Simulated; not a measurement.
```xyz
48
Lattice="0.0000 -6.6790 4.3377 0.0000 6.6790 4.3377 -7.5231 0.0000 -4.3377" Properties=species:S:1:pos:R:3 pbc="T T T"
B    -6.2692   -3.3395   -0.3754
B    -6.2692    0.0116   -1.8014
B    -2.4460   -3.3395    1.7820
B    -2.5077    0.0000    0.3688
B    -1.3013   -3.3395    3.9267
B    -1.2530   -0.0016    2.5378
B    -0.2676   -3.3395    5.9850
B    -6.2692   -0.0116    2.5362
B    -7.5223    0.0010    0.3673
B    -6.2692    3.3395   -0.0584
B    -4.7478   -3.3395    1.6473
B    -5.0161    0.0010    0.3672
B    -3.7548   -3.3395    3.9742
B    -2.5077    0.0000    4.7065
B    -3.7623    0.0016    2.5378
B    -2.5693    3.3395    1.7820
B    -1.2530    0.0016    6.8755
B    -1.2606    3.3395    3.9742
B    -7.5223   -0.0010   -3.9704
B    -0.0139    3.3395    6.2021
B    -5.0161   -0.0010    4.7049
B    -5.0015    3.3395    1.8645
B    -3.7623   -0.0016   -1.7999
B    -3.7141    3.3395    3.9267
As   -6.2692   -3.3395    2.5236
N    -6.2692    0.0112    1.0884
N    -2.5225   -3.3395    4.6842
N    -2.5077    0.0000    3.2601
N    -1.3693    3.3395    2.5207
N    -1.2538   -0.0032    5.4287
N    -0.0550    3.3395    4.7939
N    -6.2692   -0.0112   -3.2493
N    -0.0011    0.0077    7.5973
N    -6.2692    3.3395    2.5408
N    -4.9604    3.3395    0.4562
N    -5.0143    0.0077    3.2596
N    -3.7615    3.3395    2.5237
N    -2.5077    0.0000   -1.0776
N    -3.7615    0.0032    5.4287
N    -2.4929    3.3395    4.6841
N    -1.2538    0.0032    1.0910
N    -1.2539   -3.3395    2.5237
N    -0.0011   -0.0077    3.2596
N    -0.0606   -3.3395    4.5945
N    -5.0143   -0.0077   -1.0781
N    -4.9548   -3.3395    0.2569
N    -3.7615   -0.0032    1.0910
N    -3.6461   -3.3395    2.5206
```

Theory: DFT PBE+D3(BJ), scalar-relativistic, plane waves, PAW.

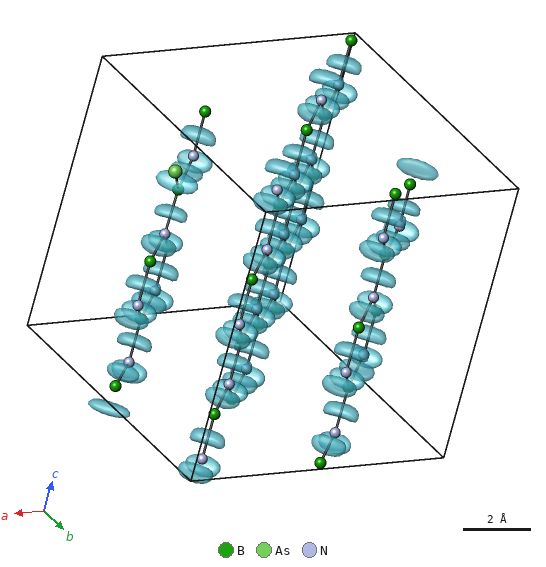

B₂₄AsN₂₃ (cell with a defect). Isosurface of the electron localisation function at 0.85 (cyan), seen at an oblique angle. Core shells and regions of very low density are left out. Sticks mark near contacts.

Core electrons are frozen (PAW), and the valence fields are smoothed inside the atomic spheres.

### Describe the localisation domains.

The ELF exceeds this value in three regions between bonded As–B atoms (shared pairs) and 69 regions between bonded B–N atoms (shared pairs), counted in one cell of 48 atoms. Any copies at cell faces, edges or corners count once. Along the contacts the grid gives the following. B–N (1.40 Å): the ELF peaks at about 0.95 between the atoms, as expected for a shared but strongly polarised pair. B–As (1.76 Å): the ELF peaks at about 0.90 between the atoms (localised, covalent bonding).

### Metal or insulator at this level of theory?

It is gapped, with a Kohn–Sham gap of 3.3 eV at the computed k-points (the band edges may lie off the mesh, which would make the gap smaller).

Run time: the PBE+D3(BJ) relaxation behind this (48 atoms in its input) needed 1.9 min on 4 threads of Arm Neoverse V1, with a peak memory of 1.2 GiB. The command was `dft run input.yaml --threads 4 --pin off --max-ram 6144MiB --backend cpu --events-out ev --progress --plain --runs-dir out`. The host was shared with other jobs. The program was a development build.
